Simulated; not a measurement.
# Single-point calculation, with input and output: TiCo3 (part 1 of 2)

- system: TiCo3 (Pm-3m, 4 atoms in the cell)
- method: DFT r2SCAN, scalar-relativistic, plane waves, PAW, spin-polarised

The structure derives from an entry of the Crystallography Open Database. Figures and captions count atoms from 1; the log counts them from 0 in places.

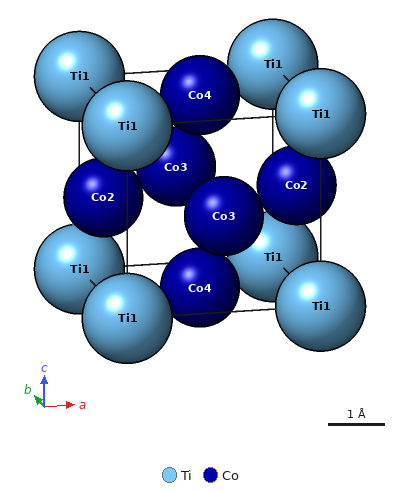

The structure (spheres-only view of the cell of the calculation, seen slightly off an axis; atoms are numbered from 1 in the order of the input). An atom can appear more than once, as a periodic image.

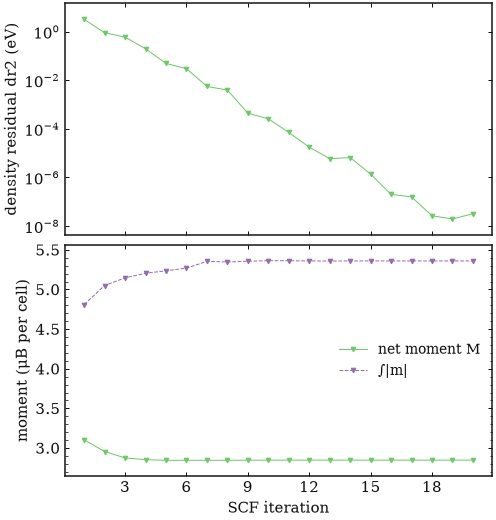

Convergence of the self-consistent field: density residual dr2 and magnetic moment against the SCF iteration. The residual falls almost steadily, with no more than small rises. The net moment goes from 3.1 to 2.8 μB per cell.

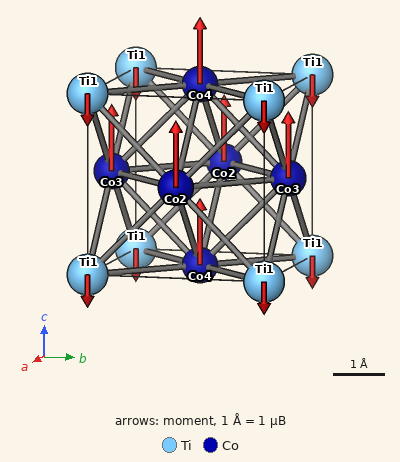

Magnetic moments of the sites as red arrows (ball-and-stick view of the cell of the calculation, seen slightly off an axis; atoms are numbered from 1 in the order of the input); small moments hardly show. The run is collinear, so the axis drawn is arbitrary. Site moments: all 3 Co atoms (1.35 μB); Ti1 (−0.68 μB). They are counted near the atoms and needn't add up to the moment of the cell.

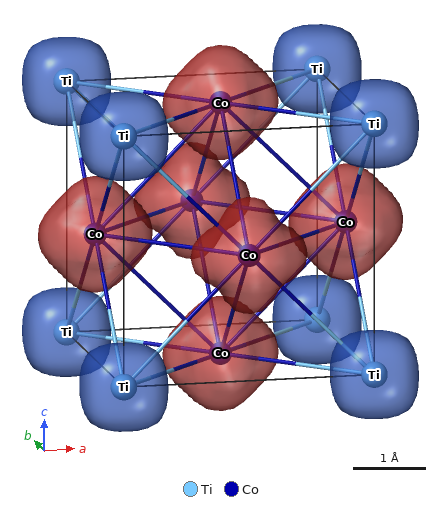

Isosurfaces of the magnetisation density (up minus down) at +0.15 (red) and −0.15 e/Å³ (blue), seen slightly off an axis. Sticks mark near contacts. The outline is the cell set on symmetry axes of the magnetic structure. The largest spin moments sit on Ti: −0.7 μB; Co: +1.3 μB (×3) in one cell of 4 atoms: ferrimagnetic. The cell of the calculation (4 atoms) carries 2.8 μB net. The plotted fields are those of the smooth pseudo-waves, so they aren't physical inside the PAW spheres.

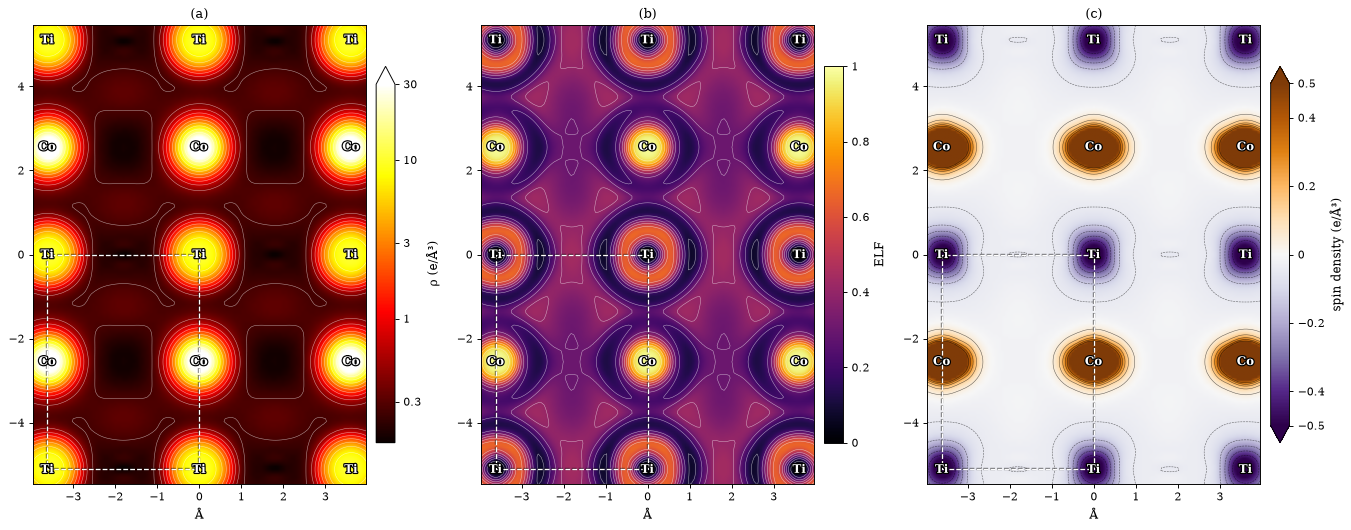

(a) valence electron density; (b) ELF; (c) magnetisation density (up minus down) on the (110) plane of the conventional cell of the magnetic structure. Ti–Co (2.56 Å): ρ is about 0.29 e/Å³ halfway; the ELF is about 0.25 at the midpoint; no localised pair between them. Away from the nuclei the density in this plane falls to 0.17 e/Å³ at its lowest. The strong features right at Ti and Co lie inside the PAW spheres (semicore, d or f shells) and say nothing about bonding. The largest spin moments sit on Ti: −0.7 μB; Co: +1.3 μB (×3) in one cell of 4 atoms: ferrimagnetic. The cell of the calculation (4 atoms) carries 2.8 μB net.

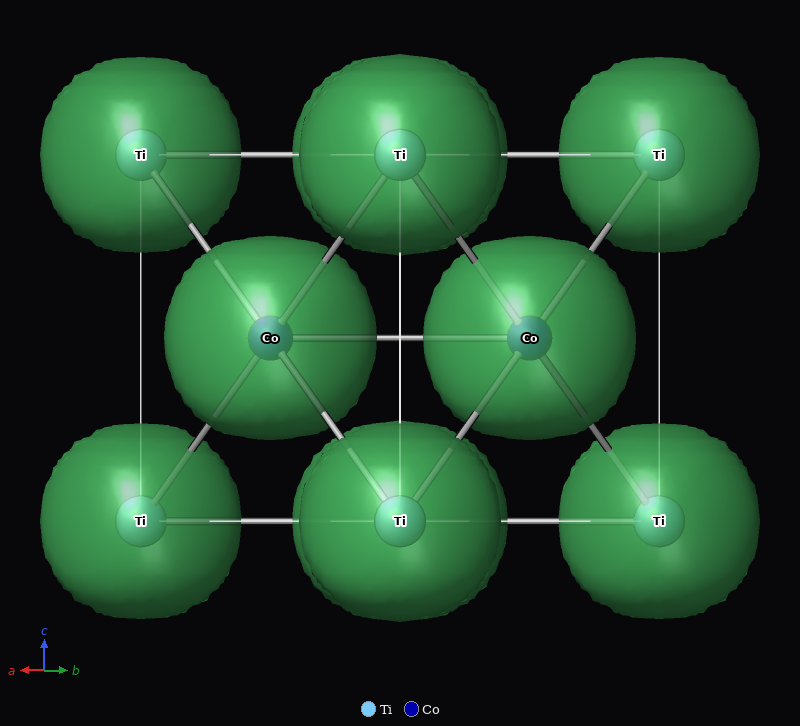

Isosurface of the valence pseudo-density at 0.4 e/Å³ (green), seen along [110]. Sticks mark near contacts. The outline is the cell set on symmetry axes of the magnetic structure. At this value the density breaks into separate islands; it holds about 85 % of the electrons treated as valence (semicore included). It is pinched off along the Ti–Co (2.56 Å) and Co–Co (2.56 Å) contacts. On the grid the lowest density along these lines, outside the cores, is 0.29 e/Å³ (Ti–Co, 2.56 Å) and 0.32 e/Å³ (Co–Co, 2.56 Å).

The input and output of the run follow.

Input:
```yaml
crystal:
  lattice:
    - [3.614, 0.0, 0.0]
    - [0.0, 3.614, 0.0]
    - [0.0, 0.0, 3.614]
  atoms:
    - { symbol: Ti, position: [0.0, 0.0, 0.0], spin: -0.76 }
    - { symbol: Co, position: [0.0, 0.5, 0.5], spin: 1.46 }
    - { symbol: Co, position: [0.5, 0.0, 0.5], spin: 1.46 }
    - { symbol: Co, position: [0.5, 0.5, 0.0], spin: 1.46 }
basis:
  ecutwfc: 500
kpoints:
  mp_grid: { grid: [12, 12, 12] }
hamiltonian:
  xc: r2scan
scf:
  occupations: { method: gaussian, width: 0.1 }
output:
  forces: true
  stress: true
  eigenvalues: true
  populations: true
  write_density: true
  write_potential: true
  elf: true
  volumetric_format: npy
magnetization:
  spin_polarized: true
```

Launch command:
```bash
dft run input.yaml --threads 1 --pin off --max-ram 2560MiB --backend cpu --events-out ev --progress --plain --runs-dir out
```

What the program printed:
```
Engine: dft, x86_64-unknown-linux-gnu
Pseudopotentials: kind: paw
Pseudopotential: Ti, paw, valence charge 12, recommended cutoff 500 eV (meta_gga), Ti.paw
Pseudopotential: Co, paw, valence charge 17, recommended cutoff 500 eV (meta_gga), Co.paw
Functional definition: r2SCAN
  parameter k0 = 0.174
  parameter k1 = 0.065
  parameter a1 = 4.9479
  exchange = r2scan_x(k0 = k0, k1 = k1, a1 = a1)
  correlation = r2scan_c
Crystal: 4 atoms, lattice volume = 47.202 Å³
Basis set: ecut = 500 eV, 1213 PW (Γ), exchange–correlation on 108×108×108 points (64 copies of the dense FFT grid, shifted against one another)
Bands: 41, of which v1, the nominal top of the filled ones, is band 32 counted from 1 (31 counted from 0)
Symmetry: 48 space group operations
Space group: Pm-3m (ITA 221), of the structure as read, at distance tolerance 3.6e-5 Å
Magnetic group: BNS 221.92 (UNI 1594), of the structure as read, at distance tolerance 3.6e-5 Å
k-points: 84 of 1728
Non-local potential: Ti, projectors of the file, l = 0: 3, l = 1: 2, l = 2: 3, l = 3: 1
Non-local potential: Co, projectors of the file, l = 0: 3, l = 1: 2, l = 2: 3, l = 3: 1
PAW form: soft (Blöchl's): semilocal exchange-correlation on the pseudo side does not see the compensation charge
PAW frozen core: Ti, regenerated for the run's functional (the file was generated under x = pbe(κ = 0.804, μ = 0.2195149727645171), c = pbe(β = 0.06672455060314922))
PAW frozen core: Co, regenerated for the run's functional (the file was generated under x = pbe(κ = 0.804, μ = 0.2195149727645171), c = pbe(β = 0.06672455060314922))
PAW one-centre angular grid: Ti, 590 points (default); XC on 160 Gauss nodes
PAW one-centre angular grid: Co, 590 points (default); XC on 160 Gauss nodes
Initial density: superposition of atomic densities (chi_scale 0.1, normalization cell)
Starting moments: Σ|m| = 5.14 μB on 4 of 4 sites
Initial wavefunctions: pseudopotential atomic-orbital guess
Functional: x = r2scan, c = r2scan; τ floored in thin density (d = 2e-4 eV/Å³)
```

Time and hardware: a run of the r2SCAN single point behind this (4 atoms in its input) took 3.6 min of wall time on one thread of Intel Xeon at 2.5 GHz (Skylake/Cascade Lake), with a peak memory of 0.73 GiB. The host was shared with other jobs. The program was a development build.
